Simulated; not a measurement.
Consider ZrGa8As8Cl4 (slab).

The calculation's input:

```
crystal:
  lattice:
    - [8.0267120191, 0.0, 0.0]
    - [-4.0133560095, 6.9513365174, 0.0]
    - [0.0, 0.0, 25.4660143248]
  atoms:
    - { symbol: As, position: [0.5, 0.0, 0.3141441726] }
    - { symbol: As, position: [0.5, 0.5, 0.3141441726] }
    - { symbol: As, position: [0.0, 0.0, 0.3141441726] }
    - { symbol: As, position: [0.0, 0.5, 0.3141441726] }
    - { symbol: Ga, position: [0.1666666667, 0.8333333333, 0.3463134338] }
    - { symbol: Ga, position: [0.1666666667, 0.3333333333, 0.3463134338] }
    - { symbol: Ga, position: [0.6666666667, 0.8333333333, 0.3463134338] }
    - { symbol: Ga, position: [0.6666666667, 0.3333333333, 0.3463134338] }
    - { symbol: As, position: [0.6663583512, 0.8331425396, 0.450526412] }
    - { symbol: As, position: [0.667565509, 0.3336766483, 0.4501941875] }
    - { symbol: As, position: [0.1677894788, 0.8328900999, 0.4504215054] }
    - { symbol: As, position: [0.1684453342, 0.3346848311, 0.4504585088] }
    - { symbol: Ga, position: [0.334051368, 0.6669378363, 0.4776535599] }
    - { symbol: Ga, position: [0.3346561781, 0.1668792154, 0.4768107672] }
    - { symbol: Ga, position: [0.8338260358, 0.6666144154, 0.4768051812] }
    - { symbol: Ga, position: [0.8344059244, 0.1673180139, 0.476726315] }
    - { symbol: Zr, position: [0.001586148, -0.000441617, 0.6206082996] }
    - { symbol: Cl, position: [-0.1623473988, -0.3222043628, 0.5886297157] }
    - { symbol: Cl, position: [0.000167774, -0.0015792228, 0.7122760292] }
    - { symbol: Cl, position: [-0.1569822545, 0.1629248377, 0.5889115827] }
    - { symbol: Cl, position: [0.3233172175, 0.1585227445, 0.5888816872] }
basis:
  ecutwfc: 420
kpoints:
  mp_grid: { grid: [2, 2, 1] }
hamiltonian:
  xc: pbe
  dispersion: d3bj
scf:
  occupations: { method: gaussian, width: 0.05 }
output:
  forces: true
  eigenvalues: true
  write_density: true
  volumetric_format: npy
efield:
  axis: 3
  dipole_correction: true
  ramp_width: 0.04
```

Launched as:

```sh
dft run input.yaml --threads 4 --pin off --max-ram 10240MiB --backend cpu --events-out ev --progress --plain --runs-dir out
```

Computed with an electronic-structure code, DFT PBE+D3(BJ), scalar-relativistic, plane waves, PAW.

What will maps of the valence pseudo-density show?

Answer. Zr–Cl (2.33 Å): ρ at the midpoint is about 0.64 e/Å³.
Ga–As (2.41 Å): ρ is about 0.52 e/Å³ halfway.
Ga–Cl (2.86 Å): ρ at the midpoint is about 0.19 e/Å³, with its minimum of 0.15 e/Å³ about 1.3 Å from Ga.
Zr–Cl (2.38 Å): the density is about 0.57 e/Å³ at the midpoint.

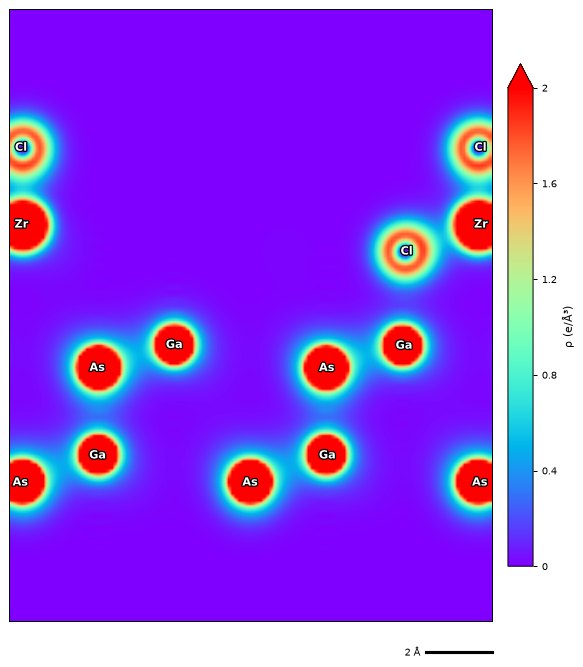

Computed valence pseudo-density on the (110) plane of the calculation cell, a cut from vacuum to vacuum. 

Core electrons are frozen (PAW), and the valence fields are smoothed inside the atomic spheres.

Timing: the PBE+D3(BJ) single point behind this (21 atoms in its input) took 18 s of wall time on 4 threads of Intel Xeon Platinum 8488C (Sapphire Rapids), with a peak memory of 4.4 GiB. The host was shared, so the time is rough. The program was a development build.
